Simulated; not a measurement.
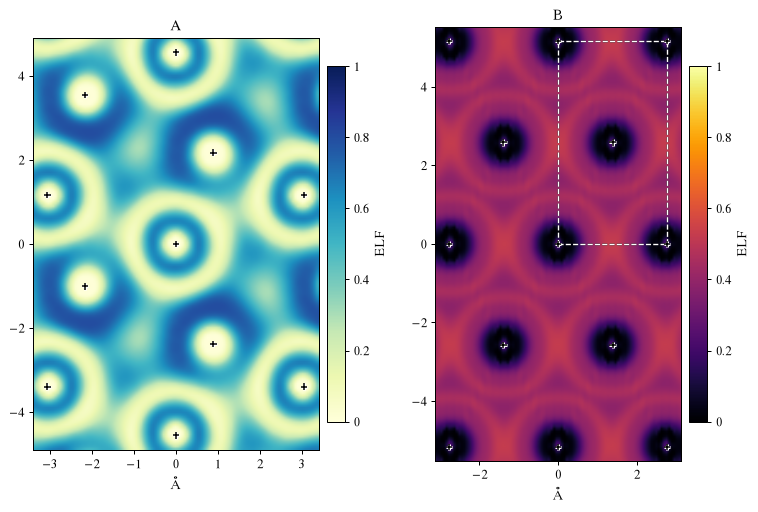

The ELF of 2 systems, each on a plane through atoms (crosses mark nuclei in the plane).

Method: Kohn-Sham DFT of a periodic cell, r2SCAN, built-in PAW.

System 1: TiB, the (010) plane of the conventional cell. Space group Pnma.

```cif
data_structure
_symmetry_space_group_name_H-M 'P 1'
_symmetry_Int_Tables_number 1
_cell_length_a 6.1007
_cell_length_b 3.0487
_cell_length_c 4.5570
_cell_angle_alpha 90.000
_cell_angle_beta 90.000
_cell_angle_gamma 90.000
_cell_volume 84.76
loop_
_atom_site_label
_atom_site_type_symbol
_atom_site_fract_x
_atom_site_fract_y
_atom_site_fract_z
_atom_site_occupancy
Ti1 Ti 0.67758 0.25000 0.37733 1
Ti2 Ti 0.32242 0.75000 0.62267 1
Ti3 Ti 0.82242 0.75000 0.87733 1
Ti4 Ti 0.17758 0.25000 0.12267 1
B1 B 0.53012 0.25000 0.90062 1
B2 B 0.46988 0.75000 0.09938 1
B3 B 0.96988 0.75000 0.40062 1
B4 B 0.03012 0.25000 0.59938 1
```

System 2: Ge, the (001) plane of the conventional cell. Space group Cmmm; a cell that goes back to a database of computed crystals (as listed there, or changed since), not necessarily the ambient phase.

```xyz
2
Lattice="2.7755 0.0000 0.0000 0.0000 5.1661 0.0000 0.0000 0.0000 2.6801" Properties=species:S:1:pos:R:3 pbc="T T T"
Ge    0.0000    2.5831    0.0000
Ge    1.3878    0.0000    0.0000
```

### Which map belongs to which system?

Panel A is system 1, TiB: the plane holds Ti and B. Ti–B (2.35 Å): the ELF peaks at about 0.60 in the valence shell of B, 0.8 Å from its nucleus, and is about 0.20 at the midpoint. Panel B is system 2, Ge: the plane holds Ge. Ge–Ge (2.78 Å): the ELF reaches about 0.50 near the midpoint.

Wall times: r2SCAN single point, 9.2 s on 2 threads; r2SCAN cell relaxation (8 atoms), 93 s on 4 threads. They ran on Intel Xeon at 2.5 GHz (Skylake/Cascade Lake). Launch command of the longer: `dft run input.yaml --threads 4 --pin off --max-ram 11264MiB --backend cpu --events-out ev --progress --plain --runs-dir out`. Each time covers all that its run computed. The hosts were shared with other jobs. The program was a development build.
